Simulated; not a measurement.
Run report: NiSi₂, geometry relaxation (part 2 of 2)

The same run, continued: NiSi₂ (slab, 9 atoms in the cell); DFT PBEsol, scalar-relativistic, plane waves, PAW, no spin polarisation; cutoff 420 eV, 9×9×1 k-mesh, Gaussian smearing of 0.1 eV. The structure derives from an entry of the Crystallography Open Database. The input holds or restrains some coordinates. It belongs to a series of runs on one base structure; here: clean slab, lower half held.

Geometry of the input (Å; fractional positions):
```
3.8123  0.0000  0.0000
-1.9062  3.3016  0.0000
0.0000  0.0000  24.7818
Si 0.0000  0.0000  0.3430
Ni 0.6667  0.3333  0.3744
Si 0.3333  0.6667  0.4058
Si 0.6667  0.3333  0.4686
Ni 0.3333  0.6667  0.5000
Si 0.0000  0.0000  0.5314
Si 0.3333  0.6667  0.5942
Ni 0.0000  0.0000  0.6256
Si 0.6667  0.3333  0.6570
```

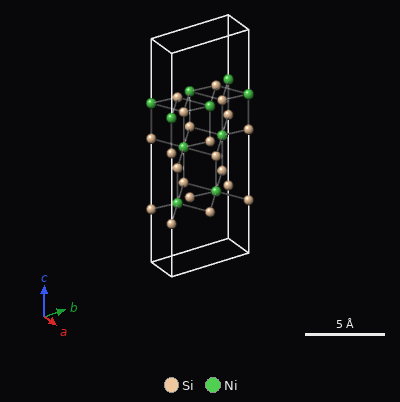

Fig. 1: The geometry at step 1 of the log (ball-and-stick view of the 1 × 2 repeat of the cell, with the vacuum cut short, seen slightly off an axis).

### What the program printed, continued
```
SCF iter   1: F=—  HF=-21145.984810 eV  |F-HF|=—  |Δ(HF+E_count)|=         —  Δρ=2.16e-3  dr2=2.68e-2  ethr=3.64e-5  p=-0.000 e·Å  D=-1.56e-6 V/Å  ΔV_dip=0.00 eV  dr2_dipole=6.69e-3  V_vac-E_F(+/−)=4.46/4.46 eV  ⟨swp⟩=2.2  Hψ=1824  notcnv=0  defer=30
efield: sawtooth ramp at fractional position 0.9800 (handed on by an earlier solve), width 0.0400; the density the first Hamiltonian is built on has a dipole p = -0.000 e·Å; the dipole correction subtracts the counter field D = -1.56e-6 V/Å, which shifts the + side's vacuum level by +0.00 eV against the − side's; the planar-averaged density in the ramp window peaks in size at 2.0e-6 e/Å³
preconditioner: auto → LDOS  [metal: Δε(μ)=0.021 eV  Ē_g=6.958 eV  σ=0.100 eV  W_gap=0.12  n_scr=70 (ndim 8)  ℏωp=15.5 eV  f_vac=0.555  D(μ)=4.59/eV (n_scr^D=12)  β→1.0]
SCF iter   2: F=—  HF=-21145.984244 eV  |F-HF|=—  |Δ(HF+E_count)|=   5.66e-4  Δρ=1.85e-3  dr2=8.39e-3  ethr=3.44e-5  p=0.001 e·Å  D=3.76e-4 V/Å  ΔV_dip=-0.01 eV  dr2_dipole=2.10e-4  V_vac-E_F(+/−)=4.45/4.46 eV  ⟨swp⟩=2.0  Hψ=806  notcnv=0  defer=30
SCF iter   3: F=—  HF=-21145.983461 eV  |F-HF|=—  |Δ(HF+E_count)|=   7.83e-4  Δρ=1.43e-3  dr2=4.99e-3  ethr=1.08e-5  p=-0.000 e·Å  D=-1.68e-4 V/Å  ΔV_dip=0.00 eV  dr2_dipole=4.61e-4  V_vac-E_F(+/−)=4.46/4.46 eV  ⟨swp⟩=2.0  Hψ=938  notcnv=0  defer=30
SCF iter   4: F=—  HF=-21145.983088 eV  |F-HF|=—  |Δ(HF+E_count)|=   3.73e-4  Δρ=4.54e-4  dr2=6.05e-4  ethr=6.40e-6  p=-0.001 e·Å  D=-3.13e-4 V/Å  ΔV_dip=0.01 eV  dr2_dipole=6.98e-5  V_vac-E_F(+/−)=4.47/4.46 eV  ⟨swp⟩=1.8  Hψ=597  notcnv=0  defer=30
SCF iter   5: F=-21145.983030 eV  HF=-21145.983035 eV  |F-HF|=5.40e-6  |Δ(HF+E_count)|=   5.31e-5  Δρ=6.90e-5  dr2=1.78e-5  ethr=3.09e-8  p=-0.001 e·Å  D=-3.41e-4 V/Å  ΔV_dip=0.01 eV  dr2_dipole=2.53e-6  V_vac-E_F(+/−)=4.47/4.46 eV  ⟨swp⟩=25.9  Hψ=7794  notcnv=0
SCF 2 converged in 5 iterations: F = -21145.983030 eV  dr2 = 1.78e-5
  Residual-converged pass: ⟨swp⟩=1.1  Hψ=627  notcnv=0  max |occ|·‖R‖ = 7.1e-9 eV (tolerance 1.0e-8 eV)  dr2=1.78e-5  dr2_onsite=2.17e-6  max |Δocc| = 2.6e-13
  greatest PAW one-centre occupation: 1.001 electrons in one spin orbital (limit 2), on the Ni atom at site 7 (counted from 0), in its partial waves of l = 1
relax step   2: F+E_penalty+E_count = -21145.98302952 eV  Δ(F+E_penalty+E_count) = -4.221e-2 eV  max|allowed force component| = 2.625e-1 eV/Å  Δτ_max = 0.0708 Å  (5 SCF iters, dr2 threshold 2.41e-5 eV, accepted)
SCF iter   1: F=—  HF=-21145.993401 eV  |F-HF|=—  |Δ(HF+E_count)|=         —  Δρ=1.66e-3  dr2=1.40e-2  ethr=1.82e-4  p=-0.001 e·Å  D=-3.41e-4 V/Å  ΔV_dip=0.01 eV  dr2_dipole=2.70e-3  V_vac-E_F(+/−)=4.47/4.46 eV  ⟨swp⟩=2.8  Hψ=1183  notcnv=0  defer=37
efield: sawtooth ramp at fractional position 0.9800 (handed on by an earlier solve), width 0.0400; the density the first Hamiltonian is built on has a dipole p = -0.001 e·Å; the dipole correction subtracts the counter field D = -3.41e-4 V/Å, which shifts the + side's vacuum level by +0.01 eV against the − side's; the planar-averaged density in the ramp window peaks in size at 2.0e-6 e/Å³
preconditioner: auto → LDOS  [metal: Δε(μ)=0.053 eV  Ē_g=6.991 eV  σ=0.100 eV  W_gap=0.28  n_scr=70 (ndim 8)  ℏωp=15.5 eV  f_vac=0.556  D(μ)=3.94/eV (n_scr^D=10)  β→1.0]
SCF iter   2: F=—  HF=-21145.992843 eV  |F-HF|=—  |Δ(HF+E_count)|=   5.58e-4  Δρ=1.79e-3  dr2=7.65e-3  ethr=1.80e-5  p=0.000 e·Å  D=1.50e-4 V/Å  ΔV_dip=-0.00 eV  dr2_dipole=1.98e-4  V_vac-E_F(+/−)=4.45/4.46 eV  ⟨swp⟩=3.2  Hψ=1239  notcnv=0  defer=31
SCF iter   3: F=—  HF=-21145.991811 eV  |F-HF|=—  |Δ(HF+E_count)|=   1.03e-3  Δρ=8.41e-4  dr2=1.67e-3  ethr=9.81e-6  p=-0.001 e·Å  D=-6.14e-4 V/Å  ΔV_dip=0.02 eV  dr2_dipole=9.02e-5  V_vac-E_F(+/−)=4.47/4.46 eV  ⟨swp⟩=2.0  Hψ=825  notcnv=0  defer=31
SCF iter   4: F=—  HF=-21145.991701 eV  |F-HF|=—  |Δ(HF+E_count)|=   1.10e-4  Δρ=1.31e-4  dr2=9.20e-5  ethr=2.14e-6  p=-0.002 e·Å  D=-8.77e-4 V/Å  ΔV_dip=0.02 eV  dr2_dipole=1.24e-5  V_vac-E_F(+/−)=4.48/4.46 eV  ⟨swp⟩=2.1  Hψ=700  notcnv=0  defer=31
SCF iter   5: F=-21145.991708 eV  HF=-21145.991703 eV  |F-HF|=4.83e-6  |Δ(HF+E_count)|=   2.52e-6  Δρ=2.03e-5  dr2=2.27e-6  ethr=5.52e-9  p=-0.002 e·Å  D=-1.01e-3 V/Å  ΔV_dip=0.03 eV  dr2_dipole=1.66e-8  V_vac-E_F(+/−)=4.48/4.46 eV  ⟨swp⟩=24.7  Hψ=6962  notcnv=0
SCF 3 converged in 5 iterations: F = -21145.991708 eV  dr2 = 2.27e-6
relax step   3: F+E_penalty+E_count = -21145.99170831 eV  Δ(F+E_penalty+E_count) = -8.679e-3 eV  max|allowed force component| = 2.374e-2 eV/Å  Δτ_max = 0.0518 Å  (5 SCF iters, dr2 threshold 4.31e-6 eV, accepted)
iter 1 solved again at ethr=2.91e-9 eV; its pass at ethr=3.10e-3 eV (dr2=2.27e-6 eV) is discarded
SCF iter   1: F=—  HF=-21145.991699 eV  |F-HF|=—  |Δ(HF+E_count)|=         —  Δρ=2.02e-5  dr2=2.27e-6  ethr=2.91e-9  p=-0.002 e·Å  D=-1.01e-3 V/Å  ΔV_dip=0.03 eV  dr2_dipole=1.97e-8  V_vac-E_F(+/−)=4.48/4.46 eV  ⟨swp⟩=1.0  Hψ=1440  notcnv=0
efield: sawtooth ramp at fractional position 0.9800 (handed on by an earlier solve), width 0.0400; the density the first Hamiltonian is built on has a dipole p = -0.002 e·Å; the dipole correction subtracts the counter field D = -1.01e-3 V/Å, which shifts the + side's vacuum level by +0.03 eV against the − side's; the planar-averaged density in the ramp window peaks in size at 1.3e-6 e/Å³
preconditioner: auto → LDOS  [metal: Δε(μ)=0.050 eV  Ē_g=6.989 eV  σ=0.100 eV  W_gap=0.27  n_scr=70 (ndim 8)  ℏωp=15.5 eV  f_vac=0.556  D(μ)=4.06/eV (n_scr^D=12)  β→1.0]
SCF iter   2: F=—  HF=-21145.991710 eV  |F-HF|=—  |Δ(HF+E_count)|=   1.12e-5  Δρ=3.87e-5  dr2=3.56e-6  ethr=2.91e-9  p=-0.002 e·Å  D=-1.10e-3 V/Å  ΔV_dip=0.03 eV  dr2_dipole=3.66e-7  V_vac-E_F(+/−)=4.48/4.46 eV  ⟨swp⟩=2.0  Hψ=939  notcnv=0
SCF iter   3: F=—  HF=-21145.991710 eV  |F-HF|=—  |Δ(HF+E_count)|=   3.35e-7  Δρ=2.28e-5  dr2=9.20e-7  ethr=2.91e-9  p=-0.002 e·Å  D=-1.12e-3 V/Å  ΔV_dip=0.03 eV  dr2_dipole=1.20e-8  V_vac-E_F(+/−)=4.48/4.46 eV  ⟨swp⟩=2.0  Hψ=973  notcnv=0
SCF iter   4: F=-21145.991710 eV  HF=-21145.991710 eV  |F-HF|=4.88e-8  |Δ(HF+E_count)|=   2.24e-7  Δρ=1.39e-6  dr2=1.03e-8  ethr=1.28e-10  p=-0.002 e·Å  D=-1.14e-3 V/Å  ΔV_dip=0.03 eV  dr2_dipole=1.49e-9  V_vac-E_F(+/−)=4.48/4.46 eV  ⟨swp⟩=14.1  Hψ=5513  notcnv=0
SCF 4 converged in 4 iterations: F = -21145.991710 eV  dr2 = 1.03e-8
relax step   4: F+E_penalty+E_count = -21145.99170994 eV  Δ(F+E_penalty+E_count) = -1.630e-6 eV  max|allowed force component| = 2.370e-2 eV/Å  Δτ_max = 0.0000 Å  (4 SCF iters, accepted)
WARN: The output density's exchange-correlation potential varies sharply where the density is thin. Do not read a vacuum level from v_tot or v_xc, or from such a field of the output density. On a cell that repeats whose density bears no net charge and no dipole along the vacuum's axis use v_es (v_loc + v_h of the components); under efield.dipole_correction with no amplitude use v_es + v_field, which holds any external_charges[].barrier, or the levels of the report's work_function block, which leave it out; under a non-zero efield.amplitude the vacuum is tilted and has no level; on a cell that repeats and bears such a dipole with no correction it is tilted too, and efield.dipole_correction with no amplitude gives each side of its ramp a level where efield: is served; in a cell that repeats whose density bears a net charge (total_charge, or a fill off its count) it is curved and has none; of a slab under crystal.periodic whose density bears no net charge use v_es, which has a level on each side, short of where the two are joined; of another it falls or rises all the way out and has none; of a slab beside external_charges read slab_vacuum_level instead, which it has where they leave it neutral. The grid or the basis barely resolves most such structure, and the values can differ between equally converged runs; as a rule a tighter scf.convergence.dr2_threshold does not remove it. Where the density itself ripples (under the LDA too) a higher basis.ecutwfc lessens it. The files hold the spikes' plane waves up to the density's cutoff. Files: v_tot_of_output_density and the like, and their columns of v_z.tsv (output.write_potential); v_xc_of_output_density and the like, and their columns of v_comp_z.tsv (output.write_potential_components). Measured: with its Gaussian average of σ = 0.25 Å subtracted twice, the exchange-correlation potential is over 0.1 eV at 1 of the grid points where the equally averaged density (valence and model cores) is under 1e-3 e/Å³, and 0.121 eV at the most among them, at an averaged density of 1.4e-8 e/Å³. The input density's (outcome.potential() and, of a run that writes arrays, v_tot and v_xc) is over 0.1 eV, so measured, at 104 points of its own thin density, 0.166 eV at the most. See output.write_potential in the manual, Limitations
SCF converged after 4 iterations
Free energy (F): -21145.991710 eV
Harris-Foulkes:  -21145.991710 eV  (|F-HF|=4.88e-8)
Internal energy: -21145.971386 eV  (E = F + TS)
E sigma→0 (E₀):  -21145.981548 eV
Entropy (-TS):   -0.020324 eV (-2.258 meV/atom)
Fermi energy:    2.186385 eV
Dipole field:    D = -0.001184 V/Å  (p = -0.002041 e·Å, saw-weighted, corrected)
Work function:   Φ+ = 4.4844 eV   Φ− = 4.4551 eV
Levels:          The Fermi level and band energies are counted from a zero that moves with the ramp; work functions are not
--- Per-component energies (eV) ---
  E_band       = -1872.877964
  E_kinetic    = 1105.339279
  E_local      = -88066.889869  (includes V_loc(G=0)·N_el)
  E_nonlocal   = 2044.808634
  E_hartree    = 42616.165763
  E_xc         = -589.953524
  E_vxc        = -620.219248  (∫ρ·V_xc dr)
  E_paw        = -7767.921231  (= ΣΔE_a)
  E_vpaw       = -1568.242021  (= ΣTr[D̂ρ^β])
  E_aug_tail   = 0.001551  (compensation charges beyond the density's cutoff)
  E_efield     = 0.000001  (sawtooth field / dipole correction)
  E_vefield    = -0.000801  (∫n·V_field dr)
  E_ewald      = 29511.696779
  E_core_change = 0.781230  (= ΣΔE_core)
  E_smearing   = -0.020324  (= −TS)
  E_closure    = -0.000000  (closes the sum)
  Σ components = -21145.991710   (vs F -21145.991710, Δ=0.00e0)
--- Forces (eV/Å), atoms counted from 1 ---
  atom   1  Si     0.00000000     0.00000000     0.70308295
  atom   2  Ni     0.00000000    -0.00000000     0.11730977
  atom   3  Si     0.00000000    -0.00000000    -0.52418249
  atom   4  Si     0.00000000     0.00000000    -0.29534973
  atom   5  Ni     0.00000000     0.00000000    -0.01440564
  atom   6  Si     0.00000000    -0.00000000    -0.01326348
  atom   7  Si    -0.00000000    -0.00000000     0.02370310
  atom   8  Ni    -0.00000000     0.00000000    -0.00767348
  atom   9  Si    -0.00000000    -0.00000000     0.01071101
  max |Σ_I F_I| component: 6.80e-5 eV/Å
--- Band table (eV; the first three rows and the last of 12) ---
  k-point 0: bands = ["-102.2450", "-101.9120", "-101.7036", "-62.7891", "-62.7891", "-62.7844", "-62.5015", "-62.5015", "-62.3721", "-62.2728", "-62.2728", "-62.1977", "-11.3838", "-10.3036", "-8.8180", "-6.3448", "-4.3064", "-2.9593", "-2.9593", "-2.6772", "-2.6772", "-2.3374", "-2.3374", "-1.8733", "-1.6813", "-1.3861", "-1.3861", "-1.0318", "-1.0318", "-0.9676", "-0.7763", "-0.7763", "0.8225", "1.4456", "1.4456", "2.6600", "2.6600", "2.9635", "3.3639", "3.8331", "3.9046", "3.9046", "4.1736", "4.2781", "4.2781", "4.7212", "4.7212", "5.0963"]
  k-point 1: bands = ["-102.2450", "-101.9120", "-101.7036", "-62.7892", "-62.7891", "-62.7843", "-62.5016", "-62.5015", "-62.3721", "-62.2729", "-62.2728", "-62.1976", "-11.2208", "-10.1438", "-8.6572", "-6.2461", "-4.3081", "-3.3116", "-2.9350", "-2.8747", "-2.6086", "-2.5379", "-2.2717", "-1.7393", "-1.6447", "-1.4673", "-1.4406", "-1.1417", "-1.0287", "-0.9755", "-0.7894", "-0.7624", "0.5836", "0.8377", "1.0282", "1.4723", "2.1511", "2.6412", "2.9314", "3.3361", "3.3824", "3.6161", "4.0808", "4.4056", "5.1111", "5.1905", "5.3524", "5.7439"]
  k-point 2: bands = ["-102.2450", "-101.9120", "-101.7036", "-62.7894", "-62.7892", "-62.7843", "-62.5018", "-62.5016", "-62.3720", "-62.2731", "-62.2729", "-62.1976", "-10.7364", "-9.6706", "-8.1860", "-6.0087", "-4.6112", "-4.0233", "-3.4777", "-2.8560", "-2.8365", "-2.4535", "-2.1556", "-2.0804", "-1.7031", "-1.5152", "-1.4112", "-1.3256", "-1.0505", "-0.8902", "-0.8095", "-0.6312", "-0.3020", "0.2277", "0.3384", "0.7667", "1.0103", "1.2662", "2.2396", "2.3925", "3.0397", "3.2682", "4.4463", "4.8775", "4.9902", "5.3897", "5.7610", "6.0199"]
  k-point 11: bands = ["-102.2450", "-101.9120", "-101.7036", "-62.7897", "-62.7896", "-62.7843", "-62.5020", "-62.5020", "-62.3720", "-62.2733", "-62.2733", "-62.1976", "-7.4710", "-7.3479", "-7.2944", "-6.8269", "-6.3292", "-5.9661", "-4.2338", "-4.0813", "-4.0019", "-2.9177", "-2.8023", "-2.4678", "-2.0831", "-1.7148", "-1.6251", "-1.2908", "-1.2544", "-1.2107", "-0.9959", "-0.8649", "-0.7876", "-0.7421", "-0.6013", "-0.5230", "0.1715", "0.9645", "1.0294", "1.8091", "1.8465", "3.7260", "4.3483", "4.4399", "5.5606", "6.6625", "6.7668", "6.9743"]
--- Relaxed structure (4 steps of the walk, 4 accepted, 0 SCFs on fresh bases) ---
  F+E_penalty+E_count = -21145.99170994 eV   max|allowed force component| = 2.370e-2 eV/Å
  atoms:
    - { symbol: Si, position: [0.0, 0.0, 0.3429932386000001] }
    - { symbol: Ni, position: [0.6666666666666667, 0.3333333333333334, 0.3743945909000001] }
    - { symbol: Si, position: [0.33333333333333337, 0.6666666666666667, 0.4057959432000001] }
    - { symbol: Si, position: [0.6666666666666667, 0.3333333333333334, 0.4685986477000001] }
    - { symbol: Ni, position: [0.33333333333333337, 0.6666666666666667, 0.5004116853588724] }
    - { symbol: Si, position: [-1.36957504802773e-19, -6.847875240228386e-20, 0.5318943915154009] }
    - { symbol: Si, position: [0.33333333333333337, 0.6666666666666667, 0.5953271362820709] }
    - { symbol: Ni, position: [3.312537310902602e-19, 1.6562686554730598e-19, 0.6244129145381978] }
    - { symbol: Si, position: [0.6666666666666667, 0.3333333333333334, 0.6520622944458558] }
```

### Trajectory as extended XYZ (Å, eV, eV/Å), 4 frames, from step=1 to step=4
```
9
Lattice="3.8123 0.0000 0.0000 -1.9062 3.3016 0.0000 0.0000 0.0000 24.7818" Properties=species:S:1:pos:R:3:forces:R:3 step=1 energy=-21145.94082
Si    0.0000    0.0000    8.5000    0.0000   0.0000   0.6208
Ni    1.9062    1.1005    9.2782    0.0000   0.0000   0.1416
Si    0.0000    2.2010   10.0564    0.0000   0.0000  -0.5893
Si    1.9062    1.1005   11.6127    0.0000   0.0000  -0.3306
Ni    0.0000    2.2010   12.3909    0.0000   0.0000   0.0000
Si    0.0000    0.0000   13.1691    0.0000   0.0000   0.3306
Si    0.0000    2.2010   14.7255    0.0000   0.0000   0.5893
Ni    0.0000    0.0000   15.5036    0.0000   0.0000  -0.1416
Si    1.9062    1.1005   16.2818    0.0000   0.0000  -0.6208
9
Lattice="3.8123 0.0000 0.0000 -1.9062 3.3016 0.0000 0.0000 0.0000 24.7818" Properties=species:S:1:pos:R:3:forces:R:3 step=2 energy=-21145.98303
Si    0.0000    0.0000    8.5000    0.0000   0.0000   0.6622
Ni    1.9062    1.1005    9.2782    0.0000   0.0000   0.1313
Si    0.0000    2.2010   10.0564    0.0000   0.0000  -0.5406
Si    1.9062    1.1005   11.6127    0.0000   0.0000  -0.3010
Ni    0.0000    2.2010   12.3982    0.0000   0.0000  -0.0084
Si    0.0000    0.0000   13.1794    0.0000   0.0000   0.1166
Si    0.0000    2.2010   14.7425    0.0000   0.0000   0.2626
Ni    0.0000    0.0000   15.4885    0.0000   0.0000  -0.0653
Si    1.9062    1.1005   16.2111    0.0000   0.0000  -0.2592
9
Lattice="3.8123 0.0000 0.0000 -1.9062 3.3016 0.0000 0.0000 0.0000 24.7818" Properties=species:S:1:pos:R:3:forces:R:3 step=3 energy=-21145.99171
Si    0.0000    0.0000    8.5000    0.0000   0.0000   0.7031
Ni    1.9062    1.1005    9.2782    0.0000   0.0000   0.1176
Si    0.0000    2.2010   10.0564    0.0000   0.0000  -0.5241
Si    1.9062    1.1005   11.6127    0.0000   0.0000  -0.2953
Ni    0.0000    2.2010   12.4011    0.0000   0.0000  -0.0149
Si    0.0000    0.0000   13.1813    0.0000   0.0000  -0.0131
Si    0.0000    2.2010   14.7533    0.0000   0.0000   0.0237
Ni    0.0000    0.0000   15.4741    0.0000   0.0000  -0.0078
Si    1.9062    1.1005   16.1593    0.0000   0.0000   0.0105
9
Lattice="3.8123 0.0000 0.0000 -1.9062 3.3016 0.0000 0.0000 0.0000 24.7818" Properties=species:S:1:pos:R:3:forces:R:3 step=4 energy=-21145.99171
Si    0.0000    0.0000    8.5000    0.0000   0.0000   0.7031
Ni    1.9062    1.1005    9.2782    0.0000   0.0000   0.1173
Si    0.0000    2.2010   10.0564    0.0000   0.0000  -0.5242
Si    1.9062    1.1005   11.6127    0.0000   0.0000  -0.2954
Ni    0.0000    2.2010   12.4011    0.0000   0.0000  -0.0144
Si    0.0000    0.0000   13.1813    0.0000   0.0000  -0.0133
Si    0.0000    2.2010   14.7533    0.0000   0.0000   0.0237
Ni    0.0000    0.0000   15.4741    0.0000   0.0000  -0.0077
Si    1.9062    1.1005   16.1593    0.0000   0.0000   0.0107
```

### Key numbers

```json
{"quantity": "outcome", "value": "converged under the restraints of the input"}
{"quantity": "electrons treated", "value": "78"}
{"quantity": "free energy", "value": "−21145.9917 eV"}
{"quantity": "work function, top face", "value": "4.48 eV"}
{"quantity": "work function, bottom face", "value": "4.46 eV"}
{"quantity": "Fermi energy", "value": "2.186 eV"}
{"quantity": "gap on the k-point mesh", "value": "none (metallic)"}
{"quantity": "final volume", "value": "311.92 Å³"}
{"quantity": "work function (upper face)", "value": "4.48 eV"}
{"quantity": "largest force (length of the vector) at the end, held atoms and coordinates included", "value": "0.703 eV/Å"}
{"quantity": "hardware", "value": "2 threads of Intel Xeon (Sapphire Rapids), 32 GiB of memory available, shared host"}
{"quantity": "wall time", "value": "40 s (CPU time 72 s)"}
{"quantity": "peak memory", "value": "0.68 GiB"}
```

### Remarks

Warnings of the run: the exchange-correlation potential is rough where the density is thin. The run has no spin polarisation, so a magnetic state may lie lower.
